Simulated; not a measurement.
Take the following structure.

```
CELL_PARAMETERS angstrom
4.48205 0.00000 0.00000
0.00000 4.48205 0.00000
0.00000 0.00000 3.13414
ATOMIC_POSITIONS crystal
Ir 0.00000 0.00000 0.00000
Ir 0.50000 0.50000 0.50000
O 0.31100 0.31100 0.00000
O 0.18900 0.81100 0.50000
O 0.68900 0.68900 0.00000
O 0.81100 0.18900 0.50000
```

> Characterise the structure given above.

Formula: IrO$_{2}$. The space group is P4_2/mnm (No. 136); the lattice is primitive tetragonal. Its structure type: rutile. Cell content: 2 Ir, 4 O, that is 2 formula units. The polyhedra are IrO6 octahedra; they share corners and edges. Each Ir is bonded to six O in a distorted octahedral arrangement at 1.97 Å. Each O has three Ir at 1.97 Å. The bonds build a three-dimensional framework.

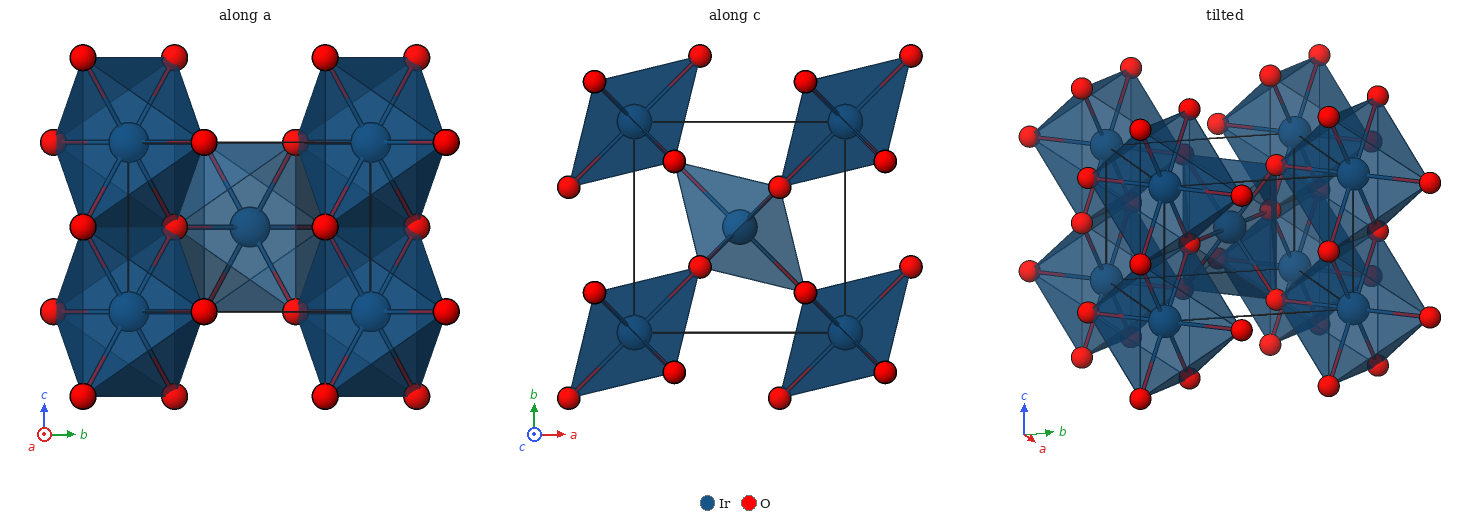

The image is a polyhedral drawing of a crystal, viewed along the a axis, along the c axis and slightly off an axis. Thin lines show the conventional unit cell, with boundary atoms drawn in all their periodic places. Some atoms of the next cells are drawn as well.

The picture shows a structure as deposited in the Crystallography Open Database, scaled to 98.9 % of the listed volume; the geometry isn't optimised. An electronic-structure calculation with the program was run on it.

At this level of theory the cell isn't at rest (compressed, at 12 GPa), so its distances can differ from those at equilibrium, the more so the softer the solid.

Cost: the run behind this (6 atoms in its input) took 57 s (wall time) on one thread (processor not recorded). The program was a development build.
